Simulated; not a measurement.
RbCaH$_{3}$

Input file:

```
crystal:
  lattice:
    - [-4.5402813234, 0.0, -4.5402813234]
    - [0.0, -4.5402813234, -4.5402813234]
    - [-4.5402813234, -4.5402813234, 0.0]
  atoms:
    - { symbol: Rb, position: [0.5, 0.5, 0.5] }
    - { symbol: Rb, position: [0.0, 0.0, 0.0] }
    - { symbol: Ca, position: [0.25, 0.25, 0.25] }
    - { symbol: Ca, position: [0.75, 0.75, 0.75] }
    - { symbol: H, position: [0.5, 0.0, 0.5] }
    - { symbol: H, position: [0.0, 0.5, 0.0] }
    - { symbol: H, position: [0.5, 0.0, 0.0] }
    - { symbol: H, position: [0.0, 0.5, 0.5] }
    - { symbol: H, position: [0.0, 0.0, 0.5] }
    - { symbol: H, position: [0.5, 0.5, 0.0] }
basis:
  ecutwfc: 420
kpoints:
  mp_grid: { grid: [4, 4, 4] }
hamiltonian:
  xc: pbe
scf:
  occupations: { method: gaussian, width: 0.05 }
output:
  forces: true
  stress: true
  eigenvalues: true
  write_density: true
  write_potential: true
  elf: true
  volumetric_format: npy
```

Launched as:

```sh
dft run input.yaml --threads 2 --pin off --max-ram 5120MiB --backend cpu --events-out ev --progress --plain --runs-dir out
```

Space group Pm-3m.

Level of theory: DFT PBE, scalar-relativistic, plane waves, PAW.

**Predict the valence pseudo-density and electron localisation function between the atoms.**

Ca–H (2.27 Å): ρ is about 0.23 e/Å³ halfway; the ELF climbs to about 1 towards the hydrogen (a hydride-like H with a filled shell, bound largely ionically).
Rb–H (3.21 Å): ρ is about 0.05 e/Å³ halfway; the ELF climbs to about 1 towards the hydrogen.

**Does the calculation give a band gap?**

It is gapped, with a Kohn–Sham gap of 3.3 eV on the k-point mesh (the band edges may lie off the mesh, which would make the gap smaller).

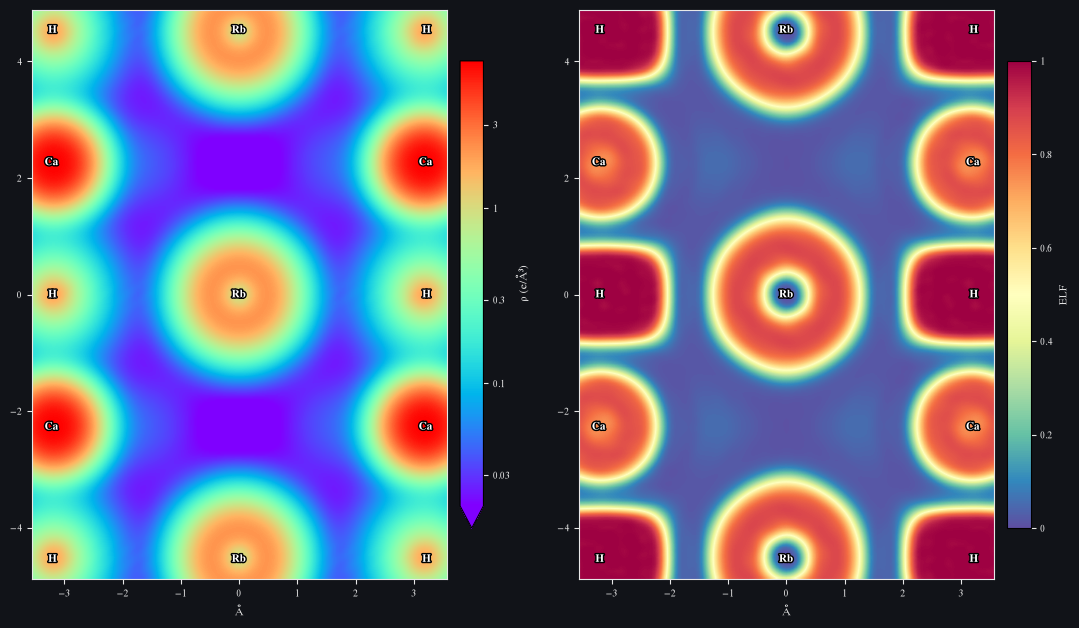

Computed valence pseudo-density and electron localisation function on the (11̄0) plane of the calculation cell, in this order. 

Core electrons are frozen (PAW), and the valence fields are smoothed inside the atomic spheres.

The PBE single point behind this (10 atoms in its input) needed 2 s of wall time on 2 threads of Arm Neoverse V2, with a peak memory of 0.42 GiB. The host was shared, and the program was a development build.
